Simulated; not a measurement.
# Run report: SiO$_{2}$, single-point calculation (part 1 of 2)

The run: single-point calculation of SiO$_{2}$ (slab, 27 atoms in the cell). Method and program: DFT r2SCAN, scalar-relativistic, plane waves, PAW, no spin polarisation.

The structure derives from an entry of the Crystallography Open Database. It belongs to a series of runs on one base structure; here: (1 0 0) slab cut from the bulk. Figures and captions count atoms from 1; the log counts them from 0 in places.

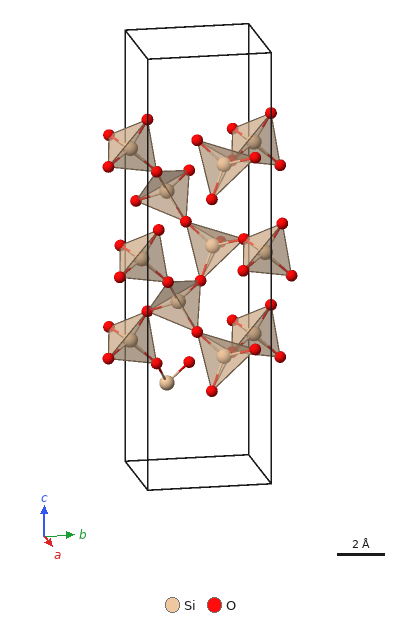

**Figure 1.** The structure as given in the input (polyhedral view of the cell of the calculation, with the vacuum cut short, seen slightly off an axis; polyhedra are completed across the faces of the cell). An atom can appear more than once, as a periodic image.

**Summary**

- outcome: converged
- electrons treated: 144
- free energy: −16008.8832 eV
- work function, top face: 9.70 eV
- work function, bottom face: 6.69 eV
- Fermi energy: −2.723 eV
- gap on the k-point mesh: none (metallic)
- work function (upper face): 9.70 eV
- largest force (length of the vector): 1.873 eV/Å
- hardware: 4 threads of Intel Xeon @ 2.50GHz (Skylake/Cascade Lake), 189 GiB of memory available, shared host
- wall time: 4.1 min (CPU time 15 min)
- peak memory: 3.3 GiB

**Remarks**

The program warns: the exchange-correlation potential is rough where the density is thin.

**Input file**
```yaml
crystal:
  lattice:
    - [4.9249682638, 0.0, 0.0]
    - [0.0, 5.4174696873, 0.0]
    - [0.0, 0.0, 27.1770194833]
  atoms:
    - { symbol: Si, position: [0.0306532677, 0.3333333333, 0.2759684521] }
    - { symbol: O, position: [0.8408971974, 0.5482665954, 0.2987238321] }
    - { symbol: O, position: [0.220805446, 0.214933262, 0.3180909951] }
    - { symbol: O, position: [0.4382973566, 0.785066738, 0.3408463751] }
    - { symbol: Si, position: [0.7346733662, 0.6666666667, 0.3496274898] }
    - { symbol: Si, position: [0.2346733662, 0.0, 0.3592489063] }
    - { symbol: O, position: [0.9382973566, 0.8815999287, 0.3680300211] }
    - { symbol: O, position: [0.720805446, 0.4517334046, 0.3907854011] }
    - { symbol: O, position: [0.3408971974, 0.1184000713, 0.4101525641] }
    - { symbol: Si, position: [0.5306532677, 0.3333333333, 0.432907944] }
    - { symbol: O, position: [0.3408971974, 0.5482665954, 0.455663324] }
    - { symbol: O, position: [0.720805446, 0.214933262, 0.475030487] }
    - { symbol: O, position: [0.9382973566, 0.785066738, 0.497785867] }
    - { symbol: Si, position: [0.2346733662, 0.6666666667, 0.5065669817] }
    - { symbol: Si, position: [0.7346733662, 0.0, 0.5161883982] }
    - { symbol: O, position: [0.4382973566, 0.8815999287, 0.524969513] }
    - { symbol: O, position: [0.220805446, 0.4517334046, 0.547724893] }
    - { symbol: O, position: [0.8408971974, 0.1184000713, 0.567092056] }
    - { symbol: Si, position: [0.0306532677, 0.3333333333, 0.5898474359] }
    - { symbol: O, position: [0.8408971974, 0.5482665954, 0.6126028159] }
    - { symbol: O, position: [0.220805446, 0.214933262, 0.6319699789] }
    - { symbol: O, position: [0.4382973566, 0.785066738, 0.6547253589] }
    - { symbol: Si, position: [0.7346733662, 0.6666666667, 0.6635064736] }
    - { symbol: Si, position: [0.2346733662, 0.0, 0.6731278901] }
    - { symbol: O, position: [0.9382973566, 0.8815999287, 0.6819090049] }
    - { symbol: O, position: [0.720805446, 0.4517334046, 0.7046643849] }
    - { symbol: O, position: [0.3408971974, 0.1184000713, 0.7240315479] }
basis:
  ecutwfc: 500
kpoints:
  mp_grid: { grid: [6, 5, 1] }
hamiltonian:
  xc: r2scan
scf:
  occupations: { method: gaussian, width: 0.05 }
output:
  forces: true
  stress: true
  eigenvalues: true
  write_density: true
  write_potential: true
  elf: true
  volumetric_format: npy
efield:
  axis: 3
  dipole_correction: true
  ramp_width: 0.04
```

Run as:
```bash
dft run input.yaml --threads 4 --pin off --max-ram 10240MiB --backend cpu --events-out ev --progress --plain --runs-dir out
```

**The program's output**
```
Engine: dft, x86_64-unknown-linux-gnu
Pseudopotentials: kind: paw
Pseudopotential: Si, paw, valence charge 4, recommended cutoff 500 eV (meta_gga), Si.paw
Pseudopotential: O, paw, valence charge 6, recommended cutoff 500 eV (meta_gga), O.paw
Functional definition: r2SCAN
  parameter k0 = 0.174
  parameter k1 = 0.065
  parameter a1 = 4.9479
  exchange = r2scan_x(k0 = k0, k1 = k1, a1 = a1)
  correlation = r2scan_c
Crystal: 27 atoms, lattice volume = 725.106 Å³
Basis set: ecut = 500 eV, 18373 PW (Γ), exchange–correlation on 144×160×800 points (64 copies of the dense FFT grid, shifted against one another)
Bands: 99, of which v1, the nominal top of the filled ones, is band 72 counted from 1 (71 counted from 0)
Symmetry: 1 space group operations
Space group: P1 (ITA 1), of the structure as read, at distance tolerance 9.0e-5 Å
k-points: 16 of 30 (time reversal used)
Non-local potential: Si, projectors of the file, l = 0: 2, l = 1: 2, l = 2: 2
Non-local potential: O, projectors of the file, l = 0: 2, l = 1: 2, l = 2: 1
PAW form: soft (Blöchl's): semilocal exchange-correlation on the pseudo side does not see the compensation charge
PAW frozen core: Si, regenerated for the run's functional (the file was generated under x = pbe(κ = 0.804, μ = 0.2195149727645171), c = pbe(β = 0.06672455060314922))
PAW frozen core: O, regenerated for the run's functional (the file was generated under x = pbe(κ = 0.804, μ = 0.2195149727645171), c = pbe(β = 0.06672455060314922))
PAW one-centre angular grid: Si, 302 points (default); XC on 160 Gauss nodes
PAW one-centre angular grid: O, 302 points (default); XC on 160 Gauss nodes
Initial density: superposition of atomic densities (neutral atoms: chi_scale 0, normalization atom), corrected by the library's trained network
Initial wavefunctions: pseudopotential atomic-orbital guess
Functional: x = r2scan, c = r2scan; τ floored in thin density (d = 2e-4 eV/Å³)
SCF iter   1: F=—  HF=-16008.364408 eV  |F-HF|=—  |Δ(HF+E_count)|=         —  Δρ=1.51e-2  dr2=1.09e0  dr2_τ=2.26e0  ethr=1.77e-3  p=-0.626 e·Å  D=-1.56e-1 V/Å  ΔV_dip=4.24 eV  dr2_dipole=2.04e-1  V_vac-E_F(+/−)=9.88/5.64 eV  ⟨swp⟩=7.6  Hψ=8370  notcnv=0  defer=276
efield: sawtooth ramp at fractional position 0.9800 (placed from the atoms, in the widest stretch of the axis that holds none; the zero of the levels goes with the place), width 0.0400; the density the first Hamiltonian is built on has a dipole p = -0.626 e·Å; the dipole correction subtracts the counter field D = -1.56e-1 V/Å, which shifts the + side's vacuum level by +4.24 eV against the − side's; the planar-averaged density in the ramp window peaks in size at 1.1e-5 e/Å³
preconditioner: auto → LDOS  [insulator: Δε(μ)=0.098 eV  Ē_g=16.522 eV  σ=0.050 eV  W_gap=0.82  n_scr=122 (ndim 8)  ℏωp=16.5 eV  f_vac=0.504  D(μ)=1.53/eV (n_scr^D=4)  ε∞_Penn≈2.0  β→1.0]
SCF iter   2: F=—  HF=-16016.341931 eV  |F-HF|=—  |Δ(HF+E_count)|=    7.98e0  Δρ=4.15e-2  dr2=9.60e1  dr2_τ=6.28e-1  ethr=7.55e-4  p=0.122 e·Å  D=3.03e-2 V/Å  ΔV_dip=-0.82 eV  dr2_dipole=7.48e1  V_vac-E_F(+/−)=7.32/8.14 eV  ⟨swp⟩=4.8  Hψ=3324  notcnv=0  defer=347  recentre
preconditioner: auto → Resta (q_TF=auto, 2.084 Å⁻¹)  ε∞=1.9  [insulator: Δε(μ)=2.330 eV  Ē_g=17.183 eV  σ=0.050 eV  W_gap=1.00  n_scr=122 (ndim 8)  ℏωp=16.5 eV  f_vac=0.503  D(μ)=0.00/eV (n_scr^D=0)  ε∞_Penn≈1.9  vacuum switching on, ρ_ref=2.1e-2 e/Å³  β→0.5]
SCF iter   3: F=—  HF=-16009.102335 eV  |F-HF|=—  |Δ(HF+E_count)|=    7.24e0  Δρ=1.22e-2  dr2=8.62e-1  dr2_τ=2.24e-2  ethr=7.55e-4  p=-0.690 e·Å  D=-1.72e-1 V/Å  ΔV_dip=4.68 eV  dr2_dipole=2.57e-1  V_vac-E_F(+/−)=9.87/5.19 eV  ⟨swp⟩=3.8  Hψ=2861  notcnv=0  defer=355
SCF iter   4: F=—  HF=-16009.056605 eV  |F-HF|=—  |Δ(HF+E_count)|=   4.57e-2  Δρ=1.04e-2  dr2=6.93e-1  dr2_τ=1.71e-2  ethr=5.98e-4  p=-0.663 e·Å  D=-1.65e-1 V/Å  ΔV_dip=4.50 eV  dr2_dipole=2.16e-1  V_vac-E_F(+/−)=9.85/5.35 eV  ⟨swp⟩=2.6  Hψ=1874  notcnv=0  defer=348
SCF iter   5: F=—  HF=-16009.043297 eV  |F-HF|=—  |Δ(HF+E_count)|=   1.33e-2  Δρ=3.82e-3  dr2=3.59e-1  dr2_τ=6.73e-3  ethr=4.82e-4  p=-0.724 e·Å  D=-1.81e-1 V/Å  ΔV_dip=4.91 eV  dr2_dipole=2.63e-1  V_vac-E_F(+/−)=9.79/4.88 eV  ⟨swp⟩=3.8  Hψ=1476  notcnv=0  defer=349
SCF iter   6: F=—  HF=-16008.956824 eV  |F-HF|=—  |Δ(HF+E_count)|=   8.65e-2  Δρ=3.39e-3  dr2=2.37e-1  dr2_τ=3.45e-3  ethr=2.49e-4  p=-0.599 e·Å  D=-1.49e-1 V/Å  ΔV_dip=4.06 eV  dr2_dipole=1.60e-1  V_vac-E_F(+/−)=9.79/5.72 eV  ⟨swp⟩=2.6  Hψ=1794  notcnv=0  defer=349
SCF iter   7: F=—  HF=-16008.906483 eV  |F-HF|=—  |Δ(HF+E_count)|=   5.03e-2  Δρ=9.72e-3  dr2=5.77e0  dr2_τ=3.53e-2  ethr=1.64e-4  p=-0.430 e·Å  D=-1.07e-1 V/Å  ΔV_dip=2.92 eV  dr2_dipole=4.52e0  V_vac-E_F(+/−)=9.69/6.77 eV  ⟨swp⟩=4.0  Hψ=2116  notcnv=0  defer=350  recentre
SCF iter   8: F=—  HF=-16008.901348 eV  |F-HF|=—  |Δ(HF+E_count)|=   5.14e-3  Δρ=1.75e-3  dr2=1.18e-1  dr2_τ=1.39e-3  ethr=1.64e-4  p=-0.490 e·Å  D=-1.22e-1 V/Å  ΔV_dip=3.33 eV  dr2_dipole=8.84e-2  V_vac-E_F(+/−)=9.72/6.40 eV  ⟨swp⟩=2.3  Hψ=1713  notcnv=0  defer=349
SCF iter   9: F=—  HF=-16008.894265 eV  |F-HF|=—  |Δ(HF+E_count)|=   7.08e-3  Δρ=1.29e-3  dr2=9.80e-2  dr2_τ=5.86e-4  ethr=8.18e-5  p=-0.472 e·Å  D=-1.18e-1 V/Å  ΔV_dip=3.20 eV  dr2_dipole=7.48e-2  V_vac-E_F(+/−)=9.71/6.51 eV  ⟨swp⟩=2.6  Hψ=1464  notcnv=0  defer=349
SCF iter  10: F=—  HF=-16008.892628 eV  |F-HF|=—  |Δ(HF+E_count)|=   1.64e-3  Δρ=1.66e-3  dr2=1.04e-1  dr2_τ=9.59e-4  ethr=6.80e-5  p=-0.468 e·Å  D=-1.17e-1 V/Å  ΔV_dip=3.17 eV  dr2_dipole=7.79e-2  V_vac-E_F(+/−)=9.70/6.53 eV  ⟨swp⟩=2.0  Hψ=1263  notcnv=0  defer=349
SCF iter  11: F=—  HF=-16008.889392 eV  |F-HF|=—  |Δ(HF+E_count)|=   3.24e-3  Δρ=1.17e-3  dr2=9.00e-2  dr2_τ=5.02e-4  ethr=6.80e-5  p=-0.460 e·Å  D=-1.15e-1 V/Å  ΔV_dip=3.12 eV  dr2_dipole=7.05e-2  V_vac-E_F(+/−)=9.70/6.58 eV  ⟨swp⟩=1.8  Hψ=1252  notcnv=0  defer=349
SCF iter  12: F=—  HF=-16008.886451 eV  |F-HF|=—  |Δ(HF+E_count)|=   2.94e-3  Δρ=2.72e-3  dr2=5.00e-1  dr2_τ=2.80e-3  ethr=6.25e-5  p=-0.436 e·Å  D=-1.09e-1 V/Å  ΔV_dip=2.96 eV  dr2_dipole=3.93e-1  V_vac-E_F(+/−)=9.68/6.72 eV  ⟨swp⟩=2.3  Hψ=1278  notcnv=0  defer=349  recentre
SCF iter  13: F=—  HF=-16008.883832 eV  |F-HF|=—  |Δ(HF+E_count)|=   2.62e-3  Δρ=7.74e-4  dr2=3.97e-2  dr2_τ=2.29e-4  ethr=6.25e-5  p=-0.441 e·Å  D=-1.10e-1 V/Å  ΔV_dip=2.99 eV  dr2_dipole=3.12e-2  V_vac-E_F(+/−)=9.69/6.70 eV  ⟨swp⟩=1.2  Hψ=1790  notcnv=0  defer=348
SCF iter  14: F=—  HF=-16008.883692 eV  |F-HF|=—  |Δ(HF+E_count)|=   1.40e-4  Δρ=5.60e-4  dr2=2.11e-2  dr2_τ=5.27e-5  ethr=2.76e-5  p=-0.441 e·Å  D=-1.10e-1 V/Å  ΔV_dip=2.99 eV  dr2_dipole=1.67e-2  V_vac-E_F(+/−)=9.69/6.70 eV  ⟨swp⟩=1.9  Hψ=1257  notcnv=0  defer=348
SCF iter  15: F=—  HF=-16008.883541 eV  |F-HF|=—  |Δ(HF+E_count)|=   1.51e-4  Δρ=2.41e-4  dr2=6.05e-4  dr2_τ=3.28e-5  ethr=1.46e-5  p=-0.443 e·Å  D=-1.11e-1 V/Å  ΔV_dip=3.01 eV  dr2_dipole=1.79e-6  V_vac-E_F(+/−)=9.70/6.69 eV  ⟨swp⟩=2.2  Hψ=1276  notcnv=0  defer=348
SCF iter  16: F=—  HF=-16008.883578 eV  |F-HF|=—  |Δ(HF+E_count)|=   3.74e-5  Δρ=2.88e-4  dr2=4.84e-3  dr2_τ=3.92e-5  ethr=4.20e-7  p=-0.444 e·Å  D=-1.11e-1 V/Å  ΔV_dip=3.01 eV  dr2_dipole=3.57e-3  V_vac-E_F(+/−)=9.70/6.69 eV  ⟨swp⟩=1.8  Hψ=1460  notcnv=0  defer=348
SCF iter  17: F=—  HF=-16008.883519 eV  |F-HF|=—  |Δ(HF+E_count)|=   5.92e-5  Δρ=1.99e-5  dr2=2.31e-5  dr2_τ=1.07e-6  ethr=4.20e-7  p=-0.443 e·Å  D=-1.11e-1 V/Å  ΔV_dip=3.00 eV  dr2_dipole=1.82e-5  V_vac-E_F(+/−)=9.70/6.69 eV  ⟨swp⟩=1.4  Hψ=1244  notcnv=0  defer=348
SCF iter  18: F=—  HF=-16008.883188 eV  |F-HF|=—  |Δ(HF+E_count)|=   3.31e-4  Δρ=7.41e-6  dr2=4.08e-7  dr2_τ=2.91e-8  ethr=1.61e-8  p=-0.443 e·Å  D=-1.11e-1 V/Å  ΔV_dip=3.00 eV  dr2_dipole=1.68e-8  V_vac-E_F(+/−)=9.70/6.69 eV  ⟨swp⟩=2.0  Hψ=1866  notcnv=0  defer=348
SCF iter  19: F=—  HF=-16008.883188 eV  |F-HF|=—  |Δ(HF+E_count)|=   3.20e-8  Δρ=1.04e-5  dr2=6.76e-6  dr2_τ=4.05e-8  ethr=2.84e-10  p=-0.443 e·Å  D=-1.11e-1 V/Å  ΔV_dip=3.00 eV  dr2_dipole=5.31e-6  V_vac-E_F(+/−)=9.70/6.69 eV  ⟨swp⟩=2.0  Hψ=1833  notcnv=0  defer=348
SCF iter  20: F=—  HF=-16008.883188 eV  |F-HF|=—  |Δ(HF+E_count)|=   9.91e-9  Δρ=9.66e-6  dr2=6.30e-6  dr2_τ=4.87e-8  ethr=2.84e-10  p=-0.443 e·Å  D=-1.11e-1 V/Å  ΔV_dip=3.00 eV  dr2_dipole=4.95e-6  V_vac-E_F(+/−)=9.70/6.69 eV  ⟨swp⟩=1.0  Hψ=1236  notcnv=0  defer=348
SCF iter  21: F=—  HF=-16008.883188 eV  |F-HF|=—  |Δ(HF+E_count)|=   5.18e-8  Δρ=4.34e-6  dr2=1.26e-6  dr2_τ=2.10e-9  ethr=2.84e-10  p=-0.443 e·Å  D=-1.11e-1 V/Å  ΔV_dip=3.00 eV  dr2_dipole=9.70e-7  V_vac-E_F(+/−)=9.70/6.69 eV  ⟨swp⟩=1.0  Hψ=1236  notcnv=0  defer=348
SCF iter  22: F=—  HF=-16008.883188 eV  |F-HF|=—  |Δ(HF+E_count)|=   4.69e-9  Δρ=1.53e-6  dr2=1.31e-7  dr2_τ=4.49e-10  ethr=2.84e-10  p=-0.443 e·Å  D=-1.11e-1 V/Å  ΔV_dip=3.00 eV  dr2_dipole=1.02e-7  V_vac-E_F(+/−)=9.70/6.69 eV  ⟨swp⟩=1.0  Hψ=1236  notcnv=0  defer=348
SCF iter  23: F=-16008.883188 eV  HF=-16008.883188 eV  |F-HF|=2.56e-10  |Δ(HF+E_count)|=  6.04e-10  Δρ=1.39e-7  dr2=1.40e-10  dr2_τ=2.05e-11  ethr=6.94e-11  p=-0.443 e·Å  D=-1.11e-1 V/Å  ΔV_dip=3.00 eV  dr2_dipole=1.61e-11  V_vac-E_F(+/−)=9.70/6.69 eV  ⟨swp⟩=25.2  Hψ=15454  notcnv=0
SCF 1 converged in 23 iterations: F = -16008.883188 eV  dr2 = 1.40e-10
  greatest PAW one-centre occupation: 0.887 electrons in one spin orbital (limit 2), on the O atom at site 26 (counted from 0), in its partial waves of l = 0
```

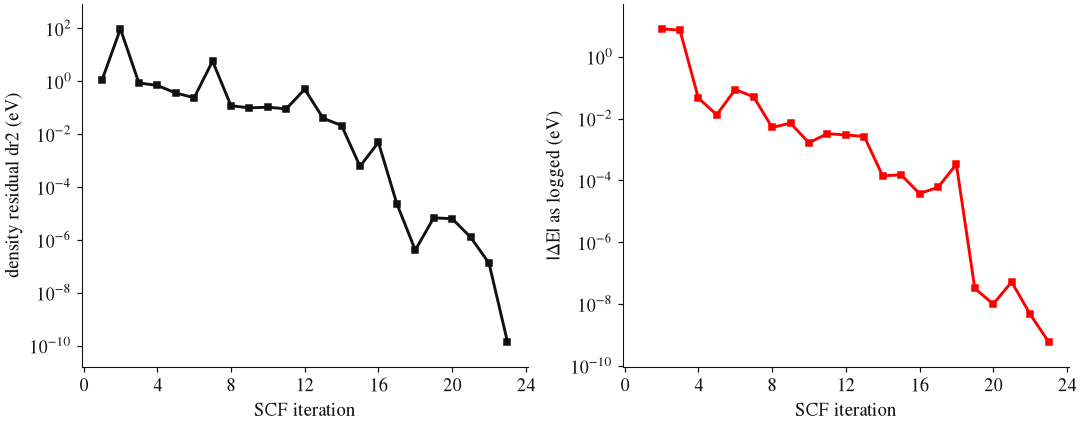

**Figure 2.** Convergence of the self-consistent field: density residual dr2 and size of the energy change against the SCF iteration. The residual falls unevenly and jumps up by a factor of two or more 5 times on the way down.
